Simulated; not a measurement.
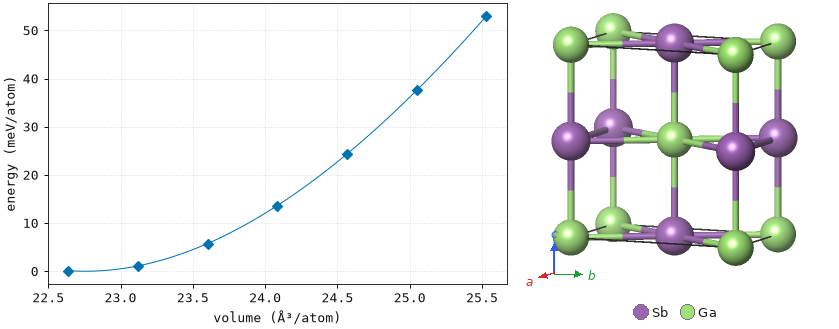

Plotted: energy against volume for GaSb, space group Immm (No. 71). The conventional cell is drawn beside the plot.

Structure:
```yaml
crystal:
  lattice:
    - [-1.55590, 2.67500, 2.89331]
    - [1.55590, -2.67500, 2.89331]
    - [1.55590, 2.67500, -2.89331]
  atoms:
    - { symbol: Sb, position: [0.50000, 0.50000, 0.00000] }
    - { symbol: Ga, position: [0.00000, 0.00000, 0.00000] }
```

Calculation: plane-wave DFT, no spin polarisation; energies at scaled volumes of the given cell, shape and fractions fixed, counted from the fit's minimum, third-order Birch-Murnaghan fit. Level: PBEsol.

k mesh 10×10×10; occupations Fermi–Dirac; smearing width 0.05 eV; potentials built-in PAW; wave cutoff 420 eV; density cutoff 1680 eV.

This calculation gives: equilibrium volume 22.76 Å³/atom and bulk modulus 63.1 GPa.

Now the level changes from PBEsol to r2SCAN. The second calculation uses wave cutoff 500.0 eV. Predict the effect.

The equilibrium volume rises from 22.76 to 23.33 Å³/atom (+2.5 %) and the bulk modulus falls from 63.1 to 60.6 GPa (−4.0 %).

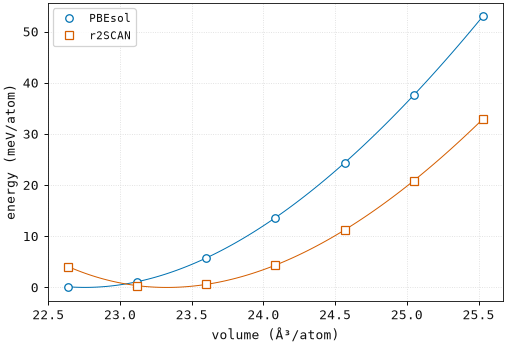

The two results together.

For both, limits of the calculation: the atomic fractions, and in a volume scan the shape, are frozen while scaling, which makes layered, chain and framework solids too stiff.

V0 and the bulk modulus come from third-order Birch–Murnaghan fits.

Wall-clock times with 2 atoms in the input: PBEsol single point (7 runs), 1.4 to 1.9 s each; r2SCAN single point (7 runs), 2.9 to 3.8 s each; PBEsol equation of state, 11 s; r2SCAN equation of state, 22 s. They ran on 2 threads of AMD EPYC 9R45 (Zen 5). The times give a sense of scale, and aren't a controlled comparison. The hosts were shared with other jobs. The program was a development build.
